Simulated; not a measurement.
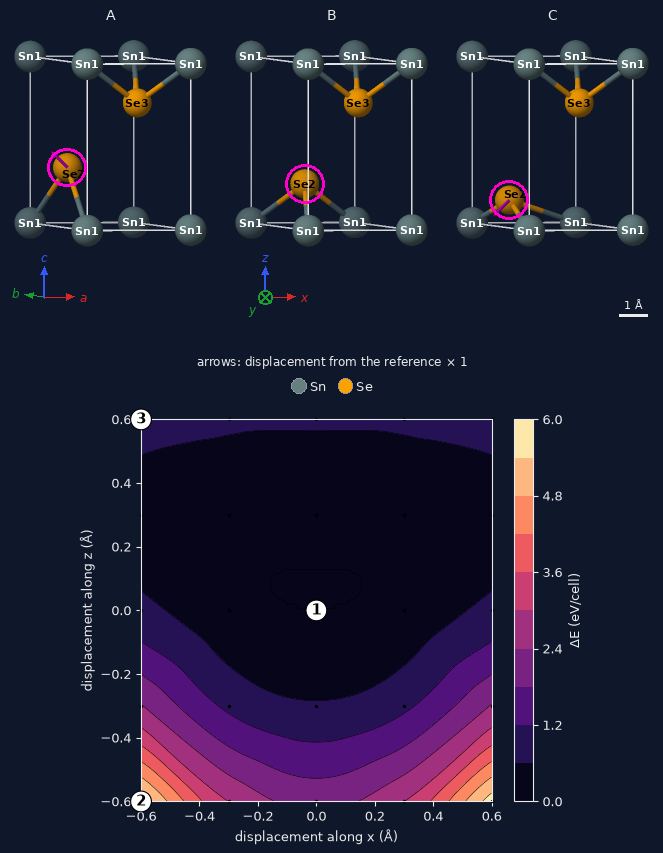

Energy scan for a crystal of SnSe$_{2}$ (P-3m1), in which Se2 (one in each cell of 3 atoms) is moved over the plane of the Cartesian directions x and z, all else fixed. The map is interpolated between the computed points (dots). The frames are shuffled; each belongs to one numbered point. The picture is a ball-and-stick view of the cell of the calculation, seen nearly along the normal of the scanned plane. The ringed atoms are those of the scanned coordinates. Purple arrows: displacements from the reference.

The calculation used DFT PBE, scalar-relativistic, plane waves, PAW. Set-up: plane-wave cutoff 420 eV; k-point mesh 12 × 12 × 6; occupations gaussian; smearing width 0.05 eV; no spin polarisation. Energies (free energies at the smearing named) are counted from the cell as listed in its source, which wasn't relaxed.

Q: Which frame belongs to which numbered point?

A: Point 1 is frame B, at (0.00, 0.00) and 0.00 eV/cell; 2 is frame C, at (−0.60, −0.60) and 5.71 eV/cell; 3 is frame A, at (−0.60, 0.60) and 0.73 eV/cell. In pairs of (displacement along x (Å); displacement along z (Å)): the lowest computed point lies at (0.00, 0.00) (0.00 eV/cell), the highest at (−0.60, −0.60), (0.60, −0.60) (5.71 eV/cell).  Over the ranges scanned the energy rises more along the second axis, the displacement along z. The band gap on the mesh, 0.71 eV in the reference, closes at 6 of the 15 computed points.

Limits of the set-up: without a dispersion correction the spacing of layers or molecules that only dispersion holds together is unreliable.

Time and hardware: 14 of the runs behind this (PBE single point; inputs of 3 atoms) needed 7.9 to 39 s of wall time each (median 34 s), on one thread of Arm Neoverse V1 or Intel Xeon 6975P-C (Granite Rapids). Launch command: `dft run input.yaml --threads 1 --pin off --max-ram 2560MiB --backend cpu --events-out ev --progress --plain --runs-dir out`. The hosts were shared with other jobs. The program was a development build.
